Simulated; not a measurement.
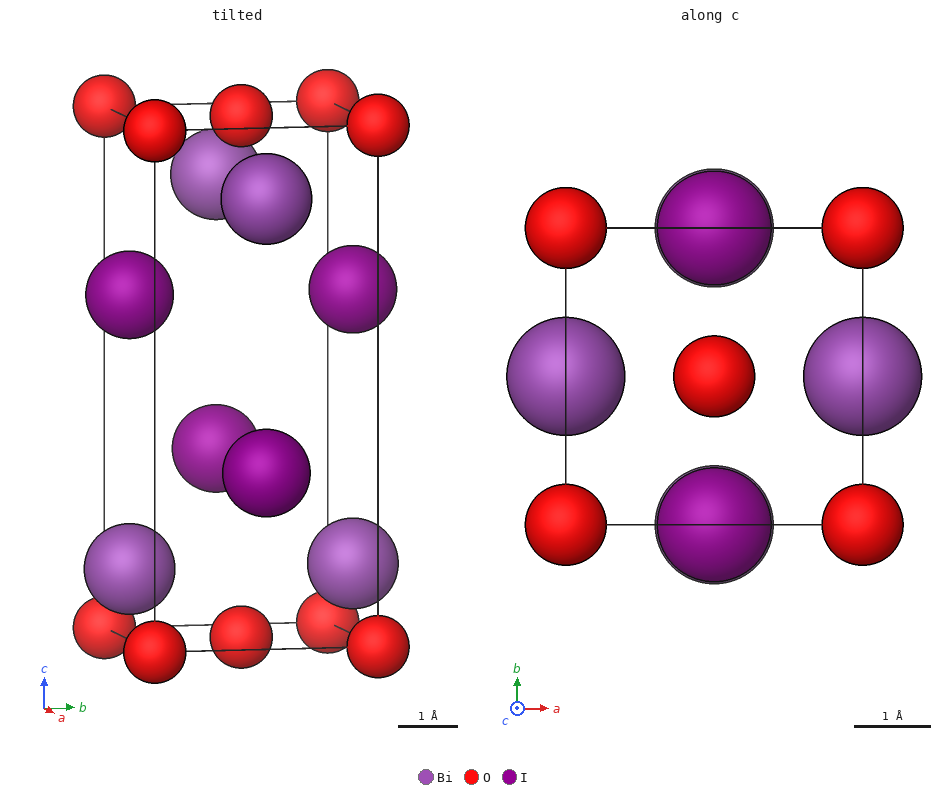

Drawn in the spheres-only manner and seen slightly off an axis and along the c axis. The frame is the conventional unit cell; atoms at its boundary are shown with their periodic copies. Cell: a = 3.95 Å, b = 3.95 Å, c = 9.05 Å, α = 90.00°, β = 90.00°, γ = 90.00°.

The starting point was a measured structure from the Crystallography Open Database, scaled to 96.5 % of the listed volume. The atoms were relaxed in a fixed cell with the program, DFT, PAW plane waves, r2SCAN.

> Describe the crystal.

The structure is one of BiIO. It is primitive tetragonal, space group P4/nmm (No. 129). It belongs to the family called PbFCl type. The cell has 6 atoms, namely 2 Bi, 2 I, 2 O. Each Bi has four O and four I (about 2.3 Å to O, 3.3 Å to I). O is linked to four Bi in a distorted tetrahedral arrangement at about 2.3 Å. Each I atom has four Bi at about 3.3 Å around it.

Results below were computed with an electronic-structure code, DFT, PAW plane waves, r2SCAN; the settings were a kinetic-energy cutoff of 500 eV, a 7×7×3 mesh of k-points, Fermi-Dirac smearing of 0.014 eV, no spin polarisation.

> Does it come out as a metal, or with a gap?

A semiconductor at this level, with a gap of 2.07 eV on the k-mesh.

> State the Bader charges by element.

Bi +1.78 e; I -0.53 e; O -1.25 e.

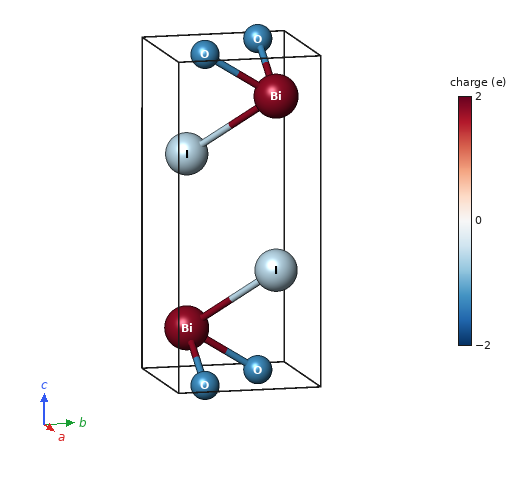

The atoms coloured by those charges. The run's cell of 6 atoms is drawn, so axes and origin can differ from the first picture.

> Is this the optimised geometry for these settings?

No. The largest force is 0.01 eV/Å. The pressure is 3.1 GPa, so the cell would expand.

The run behind this (6 atoms in its input) took 78 s of wall time on 2 threads (processor not recorded). The command was `dft run input.yaml --threads 2 --pin off --max-ram 2560MiB --backend cpu --events-out ev --progress --plain --runs-dir out`. The program was a development build.
